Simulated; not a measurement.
Start from this file.

```xyz
6
Lattice="3.1711 0.0000 0.0000 -1.5855 2.7462 0.0000 0.0000 0.0000 12.5060" Properties=species:S:1:pos:R:3 pbc="T T T"
Cr    1.5855    0.9154    3.1265
Cr    0.0000    1.8308    9.3795
Se    0.0000    1.8308    4.6984
Se    1.5855    0.9154   10.9514
Se    0.0000    1.8308    1.5546
Se    1.5855    0.9154    7.8076
```

Work out the structure from the coordinates.

Answer. Composition: CrSe2. Space group: P6_3/mmc (No. 194). Lattice: primitive hexagonal. Its structure type: 2H molybdenite (MoS₂) type. The cell comprises 2 formula units: 2 Cr, 4 Se. The polyhedra are CrSe6 trigonal prisms; they share edges. Around each Cr lie six Se in a trigonal prismatic arrangement at 2.41 Å. The Se atoms are each bonded to three Cr in a trigonal pyramidal arrangement at 2.41 Å. The contacts within bonding distance build CrSe2 layers parallel to (001).

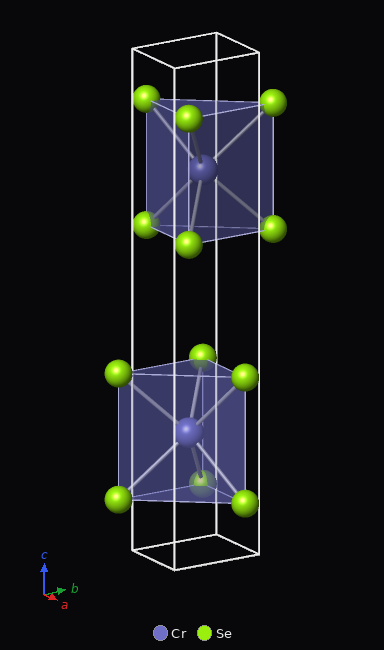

Polyhedral model, viewed slightly off an axis. The outline marks the conventional unit cell. Some neighbours outside the box are added. Colours: chromium blue, selenium green.

It goes back to a structure listed in the Materials Project, with elements exchanged, so it need not be a known form of the compound. Earlier steps of the study may have refined or changed the cell and positions. A calculation with the program used it as input.

Run time: the run behind this (6 atoms in its input, 3 SCF iterations) took 33 s on one thread of Intel Xeon 6975P-C (Granite Rapids), with a peak memory of 0.7 GiB. Command: `dft run input.yaml --threads 1 --pin off --max-ram 2560MiB --backend cpu --events-out ev --progress --plain --runs-dir out`. The host was shared with other jobs. The program was a development build.
